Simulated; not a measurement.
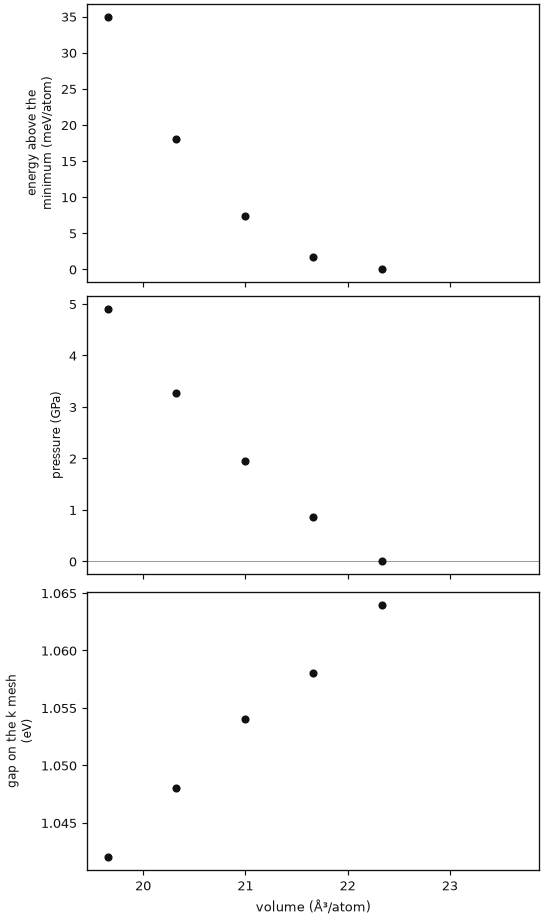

The plot gives the computed energy above the minimum, pressure and gap on the k mesh against volume for Rb₂Ni₃S₄, space group Fmmm (No. 69).

Cell as given: a = 8.502 Å, b = 7.498 Å, c = 5.768 Å, α = 78.53°, β = 59.79°, γ = 41.67°; 9 atoms.

Computed with an electronic-structure code: third-order Birch-Murnaghan fit to density functional energies at scaled volumes of the given relaxed cell, shape and atoms relaxed at each volume (as far as symmetry leaves them free); energies count from the fitted minimum; plane waves with PAW datasets, Γ-centred k mesh. Level: r2SCAN, no spin polarisation.

wave cutoff 500 eV; k mesh 6×6×6; occupations Gaussian; smearing width 0.02 eV.

The points at volume 23.004 Å³/atom and 23.675 Å³/atom are left out of the plot. What values does the calculation give there?

```json
{"volume (Å³/atom)": "23.004", "energy above the minimum (meV/atom)": "1.3", "pressure (GPa)": "-0.60", "gap on the k mesh (eV)": "1.069"}
{"volume (Å³/atom)": "23.675", "energy above the minimum (meV/atom)": "4.6", "pressure (GPa)": "-0.97", "gap on the k mesh (eV)": "1.073"}
```

Limits of the calculation: pressure derivative unusual; run without spin, though Ni often carries a moment.

Wall times with 9 atoms in the input, where recorded: r2SCAN fixed-volume relaxation (6 runs), 2.8 to 4.8 min each; r2SCAN cell relaxation, 3.3 min. They ran on 2 threads of Intel Xeon at 2.7 GHz. Each time covers all that its run computed. The hosts were shared with other jobs. The program was a development build.
